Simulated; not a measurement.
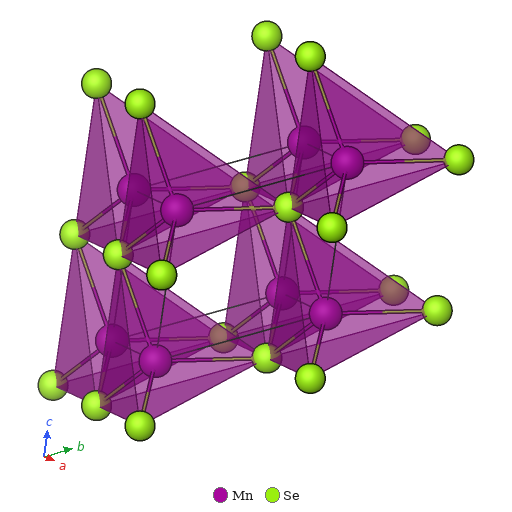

System: MnSe, space group F-43m (No. 216). The picture shows the cell.

Structure:
```xyz
2
Lattice="0.0000 2.9100 2.9100 2.9100 0.0000 2.9100 2.9100 2.9100 0.0000" Properties=species:S:1:pos:R:3 pbc="T T T"
Mn    0.0000    0.0000    0.0000
Se    4.3650    4.3650    4.3650
```

One of the inputs:
```
crystal:
  lattice:
    - [0.0, 2.91, 2.91]
    - [2.91, 0.0, 2.91]
    - [2.91, 2.91, 0.0]
  atoms:
    - { symbol: Mn, position: [0.0, 0.0, 0.0], spin: 4.0 }
    - { symbol: Se, position: [0.75, 0.75, 0.75] }
basis:
  ecutwfc: 420
kpoints:
  mp_grid: { grid: [12, 12, 12] }
hamiltonian:
  xc: pbe
scf:
  occupations: { method: gaussian, width: 0.1 }
  lower_state_search: "off"
output:
  forces: true
  stress: true
  eigenvalues: true
  populations: true
magnetization:
  spin_polarized: true
relax:
  adjacent_minimum: "off"
  f_tol: 0.01
  max_steps: 60
  cell: { stress_tol: 0.05 }
```

Launched with:
```bash
dft run input.yaml --threads 1 --pin off --max-ram 2560MiB --backend cpu --events-out ev --progress --plain --runs-dir out
```

Method: several magnetic starts of one crystal ranked with cell and atoms relaxed in each order, signs over the magnetic atoms (u up, d down), a propagation vector with a half doubling the cell with reversed moments; plane-wave DFT of a periodic cell. Level: PBE.

| setting | value |
| --- | --- |
| cell charge | 0 e |
| exact exchange fraction | 0 |
| potentials | PAW default |
| wave cutoff | 420 eV |
| k mesh | 12x12x12 |
| k shift | none |
| occupation rule | Gaussian |
| occupation width | 0.1 eV |

The k mesh is that of the cell as given; doubled cells use half as many points along the doubled vectors; key: 1 = non-magnetic; 2 = ferromagnetic; 3 = antiferromagnetic doubled q=(0 1/2 1/2).

What does the calculation give for the energy above the lowest of each magnetic start?

Among these starts the lowest is no. 3; the next, no. 2, is 117 meV/atom higher.

```
magnetic start  energy above the lowest (meV/atom)  largest site moment (μB)        final order
         no. 1                                 612                     0.000       non-magnetic
         no. 2                                 117                     4.306      ferromagnetic
         no. 3                                   0                     4.018  antiferromagnetic
```

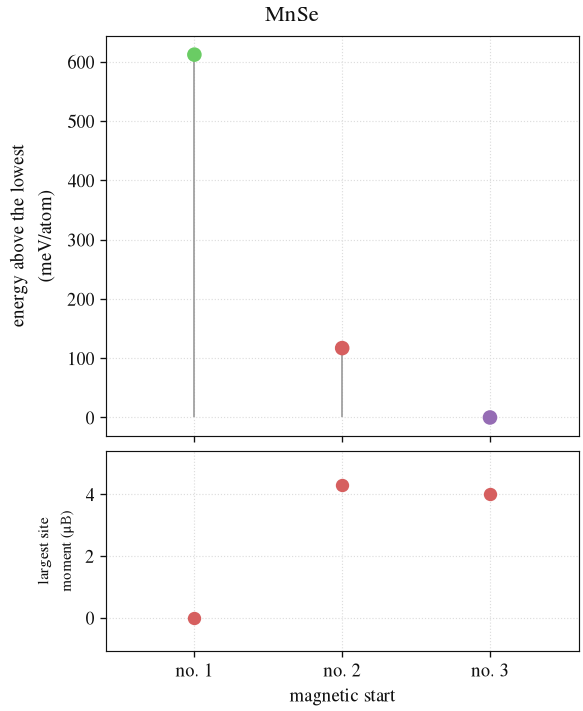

Run times: 3 timed runs behind this (PBE cell relaxation; inputs of 2 to 4 atoms) took 34 s to 2.8 min of wall time each, on one thread of Arm Neoverse V2. The hosts were shared, so the times are rough. The program was a development build.
